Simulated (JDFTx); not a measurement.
**AgCl: 7 runs along one coordinate**

System: AgCl (Fm-3m, 2 atoms in the cell).
Method: Kohn-Sham DFT of a periodic cell, RPBE, PseudoDojo-SR-PBE-0.5-standard, no spin polarisation (JDFTx 1.7.0 (patched build)).

The 7 runs differ only in the geometry, by an even scaling of the cell at fixed fractional positions. The structure derives from an entry of the Crystallography Open Database.

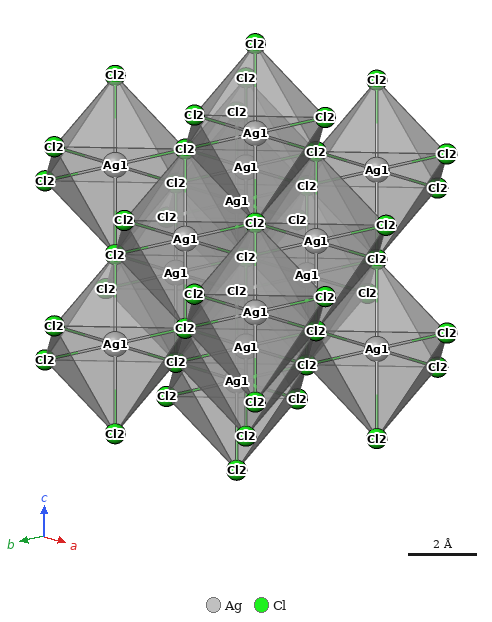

Figure 1. The structure of run 4 (polyhedral view of the cell 4 times as large as that of the calculation, set on its symmetry axes, seen at an oblique angle; polyhedra are completed across the faces of the cell; atoms are numbered from 1 in the order of the input).

**Input of run 4**
```
lattice \
    0.0000000000     5.1684009509     5.1684009509 \
    5.1684009509     0.0000000000     5.1684009509 \
    5.1684009509     5.1684009509     0.0000000000
coords-type Lattice
ion Ag     0.0000000000     0.0000000000     0.0000000000 1
ion Cl     0.5000000000     0.5000000000     0.5000000000 1

ion-species pseudo/Ag.upf
ion-species pseudo/Cl.upf
elec-cutoff 41 328
elec-ex-corr gga-x-rpbe gga-c-pbe
kpoint-folding 8 8 8
elec-smearing Fermi 0.0018374661
elec-n-bands 19
electronic-SCF nIterations 100 energyDiffThreshold 1e-09
electronic-minimize nIterations 30 energyDiffThreshold 1e-7
forces-output-coords Cartesian

dump-name run.$VAR
dump End Ecomponents EigStats BandEigs Kpoints Forces Stress
```

Command:
```bash
jdftx -c 1 -i AgCl.in -o AgCl.out
```

Run 3 differs from it as follows:
```diff
-    0.0000000000     5.1684009509     5.1684009509 \
-    5.1684009509     0.0000000000     5.1684009509 \
-    5.1684009509     5.1684009509     0.0000000000
+    0.0000000000     5.1337126509     5.1337126509 \
+    5.1337126509     0.0000000000     5.1337126509 \
+    5.1337126509     5.1337126509     0.0000000000
```

**Results, with one run withheld**

| run | volume per atom (Å³) | free energy per atom, from the lowest run given (meV) | pressure (GPa) | gap on the mesh (eV) |
| --- | --- | --- | --- | --- |
| 1 | 19.231 | 112.85 | 11.69 | 1.08 |
| 2 | 19.640 | 85.01 | 9.97 | 1.08 |
| 3 | 20.049 | ? | ? | ? |
| 4 | 20.458 | 41.33 | 7.07 | 1.09 |
| 5 | 20.868 | 24.65 | 5.86 | 1.09 |
| 6 | 21.277 | 11.05 | 4.74 | 1.10 |
| 7 | 21.686 | 0.00 | 3.77 | 1.11 |

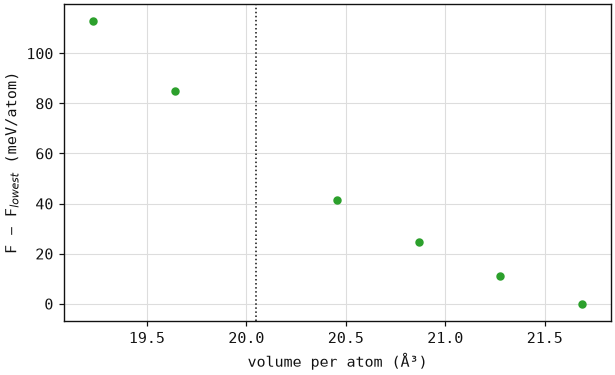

Figure 2. Free energy per atom of the runs given; the dotted line marks run 3.

Estimate the energy of run 3 from the others.

A cubic polynomial in V^(−2/3) (the Birch–Murnaghan form), fitted to the 6 runs given, misses them by at most 0.04 meV per atom. With x = V^(−2/3) − 0.13352 Å⁻², it reads F = 39.639 + 10092 x + 4.2656e+05 x² + 2.0936e+06 x³ (meV per atom). At run 3 it gives 61.31 meV per atom, and the run itself gives 61.32. The slope of the fit gives a pressure −dF/dV of 8.52 GPa there, and the run prints 8.44 GPa. The two needn't agree exactly: the fit is approximate, and the printed stress carries an error of its own. The fit has no minimum inside this range.

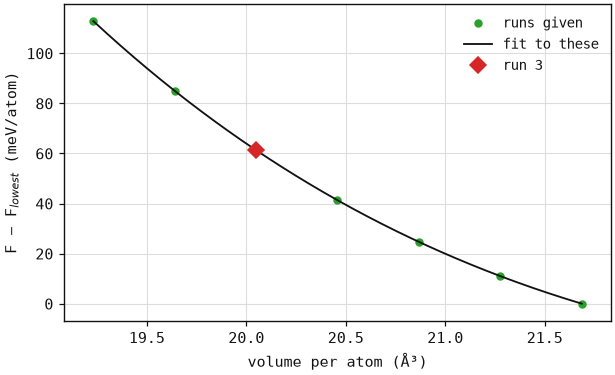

Figure 3. The fit and the withheld run.

**Some lines of the output (run 3)**
```
[...]
unit cell volume = 270.598
     Etot =     -162.4364827766021904
        F =     -162.4364827926368093
	HOMO-LUMO gap: +0.039772
	Optical gap  : +0.130024 at state 1 ( [ +0.000000 +0.000000 +0.125000 ] spin 0 )
```

Cost: 7 timed runs behind this (RPBE equation of state; inputs of 2 atoms) took 1.7 to 2.3 min of wall time each (median 1.8 min), on one thread of Arm Neoverse V2. The hosts were shared with other jobs, which can slow a run.
